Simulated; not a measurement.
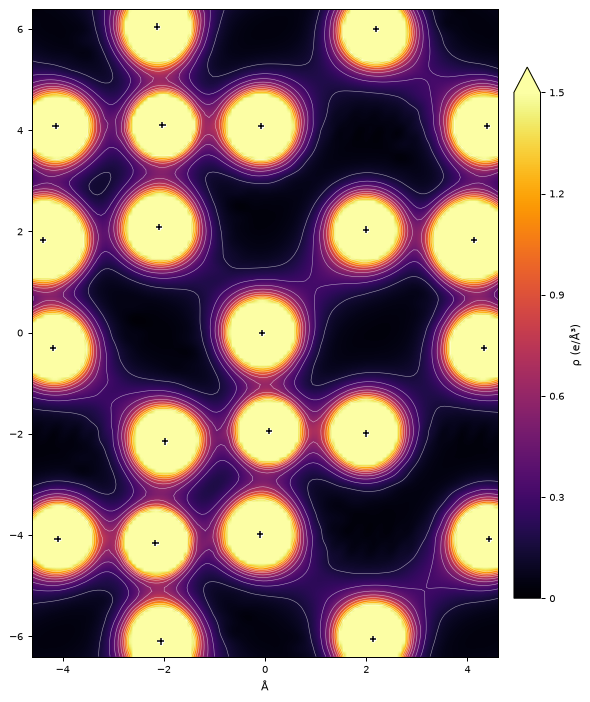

The valence charge density (pseudo) on a plane through atoms (crosses mark nuclei in the plane).

Theory: DFT PBE, scalar-relativistic, plane waves, PAW.

Candidates:
A. TaSn7O16 (cell charge +1, with a compensating background) (cell with a defect), a = 6.83 Å, b = 6.83 Å, c = 8.08 Å, α = 115.00°, β = 115.00°, γ = 90.00°. 
B. YGa15O24 (cell with a defect), a = 7.64 Å, b = 7.76 Å, c = 8.52 Å, α = 72.52°, β = 75.43°, γ = 67.19°. 
C. Sn7PO16 (cell charge +1, with a compensating background) (cell with a defect), a = 6.83 Å, b = 6.83 Å, c = 8.08 Å, α = 115.00°, β = 115.00°, γ = 90.00°. 

### Which system is this?

Candidate B: YGa15O24 on the (11̄0) plane of the calculation cell, which holds Y, Ga and O. Y–O (2.15 Å): ρ is about 0.58 e/Å³ halfway. Ga–O (1.95 Å): ρ at the midpoint is about 0.65 e/Å³.

Timing: 3 timed runs behind this (PBE relaxation; inputs of 24 to 40 atoms) needed 10 to 79 s of wall time each, on 8 threads of Arm Neoverse V1 or Arm Neoverse V2. The hosts were shared, so the times are rough. The program was a development build.
